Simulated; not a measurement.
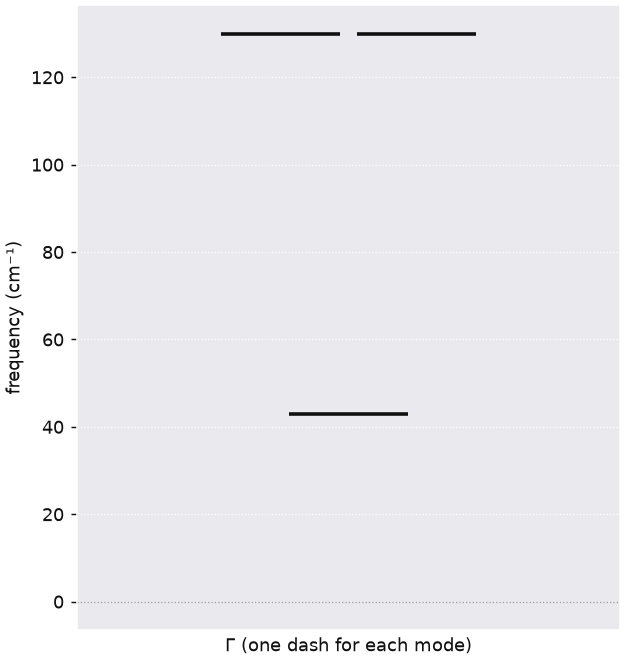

The plot gives the computed zone-centre optical phonon frequencies (the three acoustic modes are left out).

Method: harmonic phonon frequencies at the zone centre with atoms at rest in the given cell, without the long-range term of polar modes, the three translations left out, imaginary frequencies are negative; plane waves with PAW datasets, Γ-centred k mesh. Level: PBEsol, no spin polarisation.

For which of these solids was it computed?
A. BeAu, P2_13 (No. 198), 12.6 Å³/atom
B. Os, P6_3/mmc (No. 194), 13.9 Å³/atom
C. BaWO₄, I4_1/a (No. 88), 16.4 Å³/atom
D. Sn, I4_1/amd (No. 141), 26.9 Å³/atom

Answer. D, Sn: modes from 43.0 to 130.0 cm⁻¹. The others give: BeAu, modes from 70.6 to 415.4 cm⁻¹; BaWO₄, modes from 58.8 to 919.4 cm⁻¹; Os, modes from 167.9 to 221.2 cm⁻¹.

For BeAu, limits of the calculation: metal sensitive to the k mesh.

For Os, limits of the calculation: metal sensitive to the k mesh.

For Sn, limits of the calculation: metal sensitive to the k mesh.

Time and hardware: 4 timed runs behind this (PBEsol phonon) took 70 s to 20 min of wall time each, on 1 to 4 threads of Arm Neoverse V1 or Arm Neoverse V2. The hosts were shared, so the times are rough. The program was a development build.
